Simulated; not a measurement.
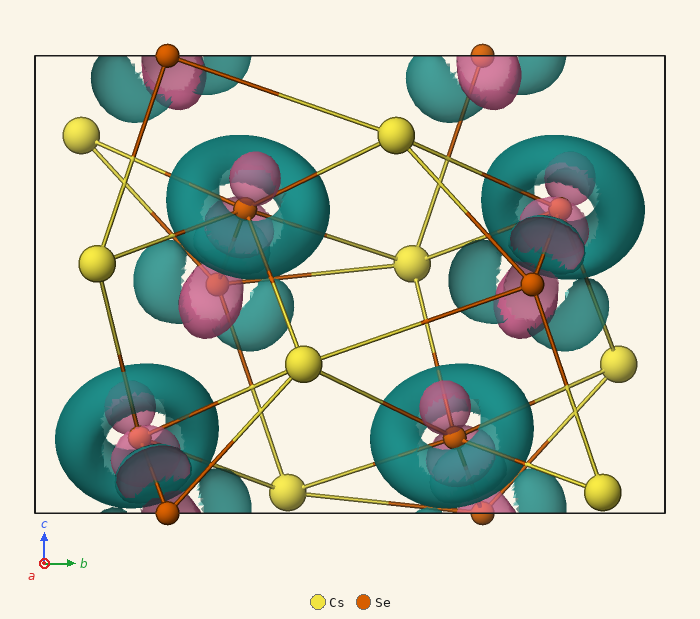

*Cs$_{2}$Se$_{3}$. Density of the crystal less the sum of free-atom densities: teal surfaces at +0.03 and pink ones at −0.03 e/Å³, in the conventional cell seen along the a axis (the regions close to the nuclei are left out). Cores are masked to 1.0 Å (Cs) and 0.8 Å (Se).*

Space group Cmc2_1.

Method: DFT r2SCAN, scalar-relativistic, plane waves, PAW.

In a PAW calculation such maps are meaningful between the atoms, not at the nuclei.

```cif
data_structure
_symmetry_space_group_name_H-M 'P 1'
_symmetry_Int_Tables_number 1
_cell_length_a 8.0150
_cell_length_b 11.4060
_cell_length_c 8.2820
_cell_angle_alpha 90.000
_cell_angle_beta 90.000
_cell_angle_gamma 90.000
_cell_volume 757.13
loop_
_atom_site_label
_atom_site_type_symbol
_atom_site_fract_x
_atom_site_fract_y
_atom_site_fract_z
_atom_site_occupancy
Cs1 Cs 0.00000 0.42650 0.32560 1
Cs2 Cs 0.50000 0.92650 0.32560 1
Cs3 Cs 0.00000 0.57350 0.82560 1
Cs4 Cs 0.50000 0.07350 0.82560 1
Cs5 Cs 0.00000 0.90130 0.04520 1
Cs6 Cs 0.50000 0.40130 0.04520 1
Cs7 Cs 0.00000 0.09870 0.54520 1
Cs8 Cs 0.50000 0.59870 0.54520 1
Se1 Se 0.00000 0.21050 0.00000 1
Se2 Se 0.50000 0.71050 0.00000 1
Se3 Se 0.00000 0.78950 0.50000 1
Se4 Se 0.50000 0.28950 0.50000 1
Se5 Se 0.23070 0.16630 0.16510 1
Se6 Se 0.73070 0.66630 0.16510 1
Se7 Se 0.26930 0.33370 0.66510 1
Se8 Se 0.76930 0.83370 0.66510 1
Se9 Se 0.26930 0.66630 0.16510 1
Se10 Se 0.76930 0.16630 0.16510 1
Se11 Se 0.23070 0.83370 0.66510 1
Se12 Se 0.73070 0.33370 0.66510 1
```

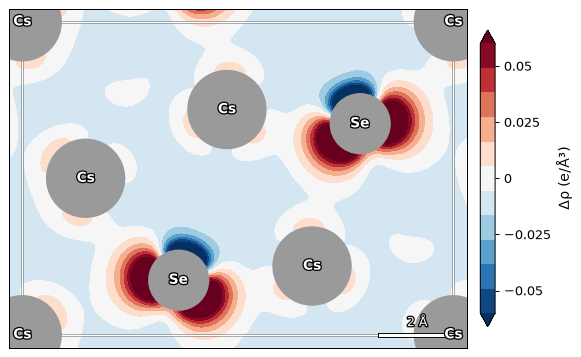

Second picture: a map on the (100) plane of the conventional cell, with grey discs over the atomic cores.

### What does the deformation density say about the bonding?

Se–Se (2.35 Å): Δρ is +0.1 e/Å³ at the midpoint, where it peaks: charge gathers in the bond, as in covalent bonding (this contact isn't in the plane drawn).
- Cs–Se (3.55 Å): Δρ is about zero at the midpoint, so little or no bond charge builds up halfway.
- Over the whole cell, outside the masked cores, the largest gain lies at the edge of the masked core of Se, and the largest loss lies there too, in other directions.
- In all about 0.24 e an atom is rearranged against the free atoms.
- Bader charges: Cs +0.78 and Se −0.69 to −0.18 e.

A run of the calculation behind this (10 atoms in its input) took 94 s of wall time on 2 threads of Arm Neoverse V2, with a peak memory of 1.5 GiB. Launch command: `dft run input.yaml --threads 2 --pin off --max-ram 4096MiB --backend cpu --events-out ev --progress --plain --runs-dir out`. The host was shared, so the time is rough. The program was a development build.
